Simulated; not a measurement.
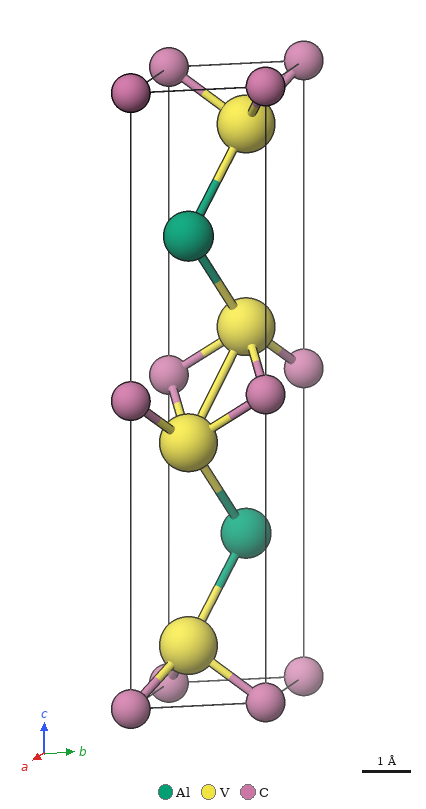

Crystal structure, ball-and-stick style, seen slightly off an axis. The frame is the conventional unit cell; atoms at its boundary are shown with their periodic copies.

### Determine the stoichiometry.

AlV₂C. The cell holds 2 Al, 4 V, 2 C, counting shared atoms by their share.

### What lattice type does the structure have?

Primitive hexagonal.

### Identify the space group.

P6_3/mmc (No. 194), with Al on 2c, V on 4f and C on 2a.

The initial geometry was a structure listed in the Materials Project. Earlier steps of the study may have refined or changed the cell and positions. A calculation with the program used it as input.

Timing: the PBE single point behind this (8 atoms in its input) needed 1.9 min (wall time) on one thread of AMD EPYC 7R43 (Zen 3), with a peak memory of 0.68 GiB. The host was shared, and the program was a development build.
